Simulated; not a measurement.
System: GaN, space group P6_3mc (No. 186).

Starting cell:
```
CELL_PARAMETERS angstrom
3.18000 0.00000 0.00000
-1.59000 2.75396 0.00000
0.00000 0.00000 5.16600
ATOMIC_POSITIONS crystal
Ga 0.66667 0.33333 0.50000
Ga 0.33333 0.66667 0.00000
N 0.66667 0.33333 0.87500
N 0.33333 0.66667 0.37500
```

Calculation: Born effective charges by linear response at the zone centre, in units of the proton charge, Cartesian axes of the given cell; plane-wave DFT, no spin polarisation. Level: PBEsol.

k mesh 8×8×5; occupations fixed; potentials built-in PAW; wave cutoff 420 eV; density cutoff 1680 eV; program settings xc grid level 2, xc grid task dfpt_response.

What does the calculation give for the mean Born effective charge of each atom? The cases: Ga 1; Ga 2; N 1; N 2.

All are equal in size, 2.65 e, and the charges add up to 0.00 e. The diagonal components of each atom differ by at most 0.13 e.

```
atom  mean Born effective charge (e)  Born charge xx (e)  Born charge zz (e)
Ga 1                            2.65               2.609               2.742
Ga 2                            2.65               2.609               2.742
 N 1                           -2.65              -2.609              -2.742
 N 2                           -2.65              -2.609              -2.742
```

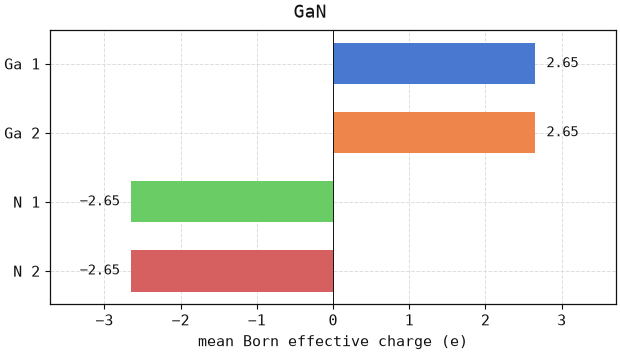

Time and hardware: the PBEsol phonon run behind this took 46 s on 2 threads of Intel Xeon 6975P-C (Granite Rapids). The command was `dft run input.yaml --threads 2 --pin off --max-ram 5120MiB --backend cpu --events-out ev --progress --plain --runs-dir out`. The host was shared, and the program was a development build.
